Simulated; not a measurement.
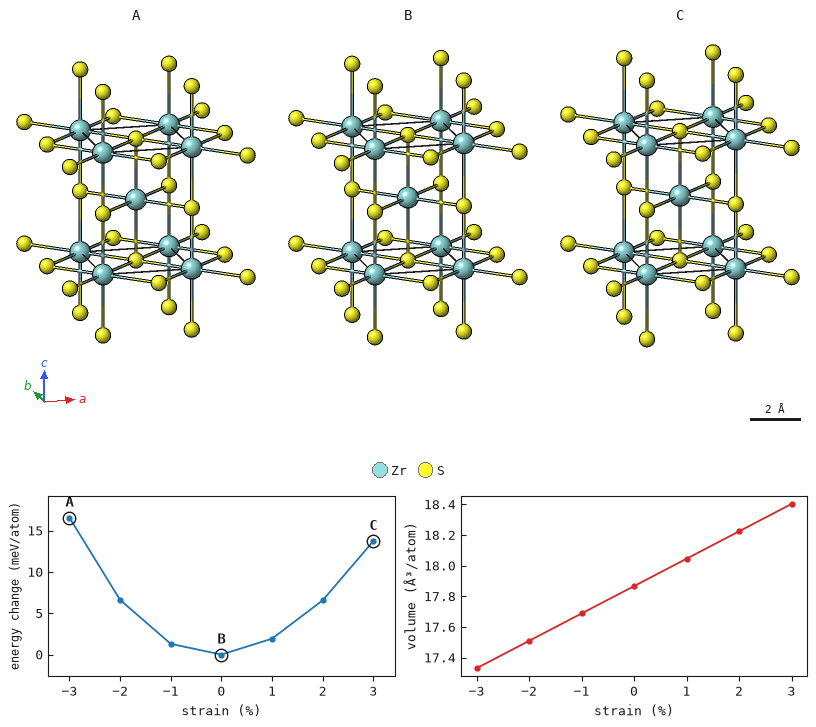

Members of a series of calculations on solid ZrS (set up in Fm-3m), marked on the first curve. The picture is a ball-and-stick view of the cell of the calculation, seen slightly off an axis.

The calculation used DFT PBE, scalar-relativistic, plane waves, PAW. Set-up: plane-wave cutoff 420 eV; k-point mesh 12 × 12 × 8; occupations gaussian; smearing width 0.1 eV; no spin polarisation.

Q: Which kind of strain is it, and how does the structure respond?

A: Strain along c alone, the other axes held, atoms relaxed. A (strain −3.0 %): energy change 16.6 meV/atom, volume 17.33 Å³ per atom. B (strain 0.0 %): energy change 0.0 meV/atom, volume 17.87 Å³ per atom. C (strain 3.0 %): energy change 13.7 meV/atom, volume 18.40 Å³ per atom. The rest compares A with C. The volume changes by +6.2 %, with a = b unchanged at 3.697 Å, c 5.072 → 5.385 Å (+6.2 %). Some distances before and after: S–Zr 2.536 → 2.693 Å.

Time and hardware: 7 of the runs behind this (PBE single point; inputs of 4 atoms) needed 14 to 17 s of wall time each (median 16 s), on one thread (processor not recorded). The program was a development build.
